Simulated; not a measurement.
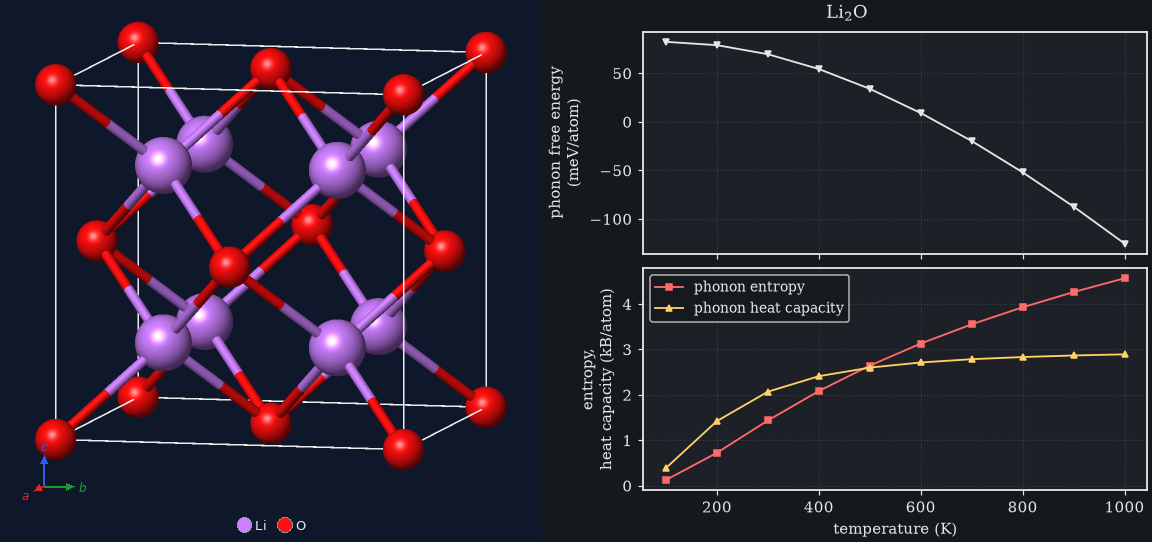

The plot gives the computed phonon free energy, phonon entropy and phonon heat capacity against temperature for Li₂O, space group Fm-3m (No. 225). The conventional cell is drawn beside the plot.

Starting cell:
```cif
data_structure
_symmetry_space_group_name_H-M 'P 1'
_symmetry_Int_Tables_number 1
_cell_length_a 3.2337
_cell_length_b 3.2337
_cell_length_c 3.2337
_cell_angle_alpha 60.000
_cell_angle_beta 60.000
_cell_angle_gamma 60.000
_cell_volume 23.91
loop_
_atom_site_label
_atom_site_type_symbol
_atom_site_fract_x
_atom_site_fract_y
_atom_site_fract_z
_atom_site_occupancy
Li1 Li 0.25000 0.25000 0.25000 1
Li2 Li 0.75000 0.75000 0.75000 1
O1 O 0.00000 0.00000 0.00000 1
```

Calculation: plane-wave density functional theory, PAW datasets, Gaussian smearing 0.05 eV: harmonic lattice thermodynamics at fixed volume from displacements in the supercell given; kB is Boltzmann's constant. Level: r2SCAN, no spin polarisation.

- PAW set: soft_2
- wave cutoff: 500 eV
- symmetry use: detected
- k mesh of unit cell: 8×8×8
- supercell: (2, 2, 2)

Read off the course of the phonon free energy.

Answer. It falls from 82 meV/atom at temperature 100 K to −125 meV/atom at 1000 K.

What does the phonon entropy do across the range?

Answer. It rises from 0.126 kB/atom at temperature 100 K to 4.566 kB/atom at 1000 K.

The computed values:

```csv
temperature (K),phonon free energy (meV/atom),phonon entropy (kB/atom),phonon heat capacity (kB/atom)
100,82,0.126,0.390
200,79,0.724,1.423
300,70,1.436,2.069
400,54,2.083,2.410
500,34,2.643,2.599
600,9,3.128,2.712
700,-20,3.552,2.784
800,-52,3.927,2.832
900,-87,4.262,2.866
1000,-125,4.566,2.891
```

Time and hardware: the r2SCAN phonon run behind this needed 5.1 min on 4 threads of Intel Xeon at 2.5 GHz (Skylake/Cascade Lake), with a peak memory of 6.9 GiB. The command was `dft run input.yaml --threads 4 --pin off --max-ram 7168MiB --backend cpu --events-out ev --progress --plain --runs-dir out`. The host was shared with other jobs. The program was a development build.
